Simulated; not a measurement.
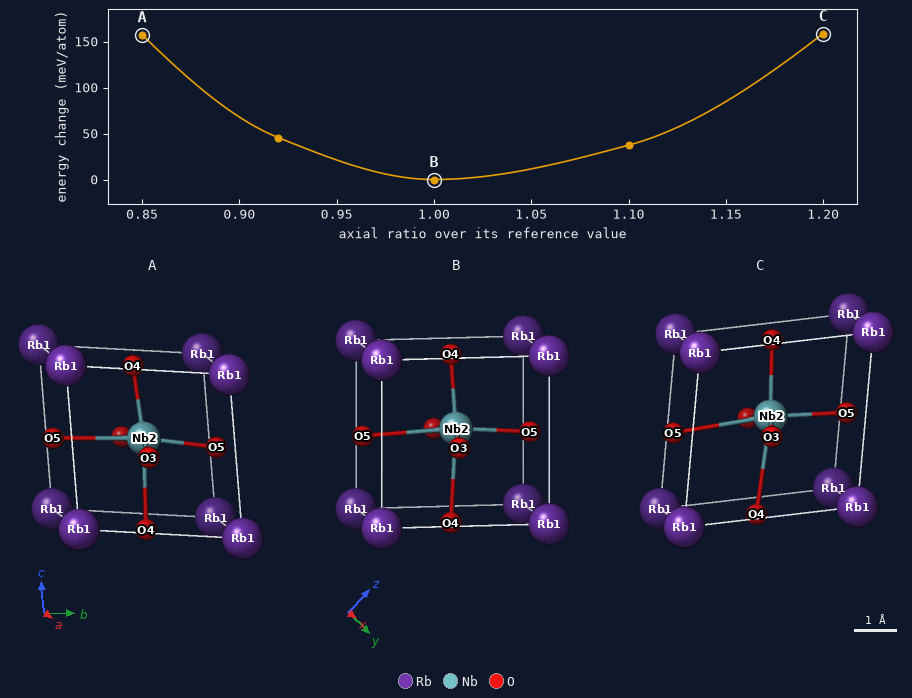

Crystalline RbNbO3 (Amm2): the ratio of the cell's length along z to its lengths across, counted as 1 for the reference, is changed at fixed volume (a c/a path), with the atoms kept at their fractional coordinates. x, y and z are the Cartesian axes of the input. The lettered frames are marked on the plot. A ball-and-stick model of the cell of the calculation, seen along the a axis, with a slight tilt.

Theory: DFT PBE, scalar-relativistic, plane waves, PAW. Set-up: plane-wave cutoff 420 eV; k-point mesh 8 × 8 × 8; occupations gaussian; smearing width 0.05 eV; no spin polarisation. Energies (free energies at the smearing named) are counted from the cell as listed in its source, which wasn't relaxed.

Question: What does the scan show?

Answer: Of the computed points the lowest is at the relative ratio 1.00, 0.0 meV/atom. The end points stand at 157.5 meV/atom (0.85) and 158.7 meV/atom (1.20). The unrelaxed reference is under a pressure of 5.9 GPa. The distortion keeps the space group Amm2. At the relative ratio 1.20 the cell of the drawing goes a 3.992 → 3.756 Å, b 4.132 → 4.297 Å, c 4.132 → 4.297 Å, α 89.6° → 79.2°.

Timing: 5 of the runs behind this (PBE single point; inputs of 5 atoms) needed 9.1 to 9.4 s of wall time each (median 9.2 s), on one thread (processor not recorded). The program was a development build.
